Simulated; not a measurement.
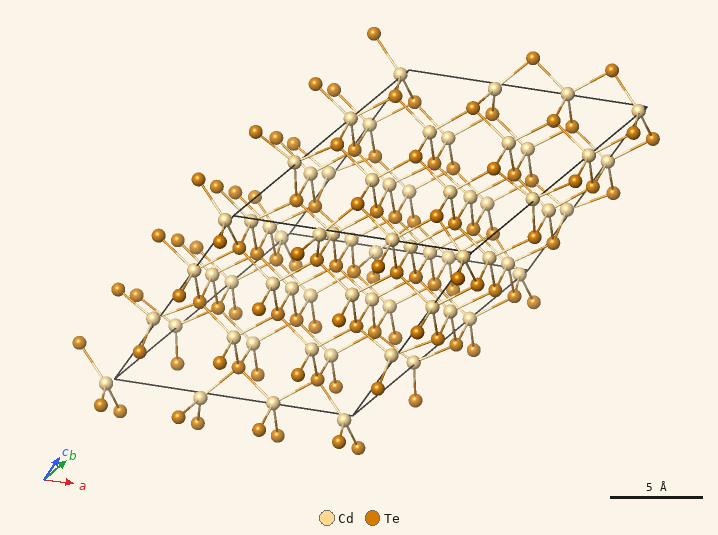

View from a general direction, drawn as a ball-and-stick model. The lines enclose the simulation cell; boundary atoms appear with their images. A few atoms beyond the faces are included.

Sticks mark Cd–Te up to 3.45 Å (cut-off distances).

The composition is Cd₂₇Te₂₆.

Q: Describe the environment of the Te atoms.

A: Four Cd in a distorted tetrahedral arrangement at about 2.7 to 2.8 Å.

Q: Does the bonding give isolated units, chains, sheets or a framework?

A: The bonds build a three-dimensional framework.

The model was built from a structure as deposited in the Crystallography Open Database, repeated into a supercell with a point defect put in. The atoms were relaxed in a fixed cell with the program, DFT, PBE, plane-wave PAW, scalar-relativistic.

At this level of theory the run's own cell isn't at rest (compressed, at 5 GPa), so its distances can differ from those at equilibrium, the more so the softer the solid.

Run time: the run behind this (53 atoms in its input) took 8 min of wall time on 4 threads of Arm Neoverse V2, with a peak memory of 6.1 GiB. The host was shared with other jobs. The program was a development build.
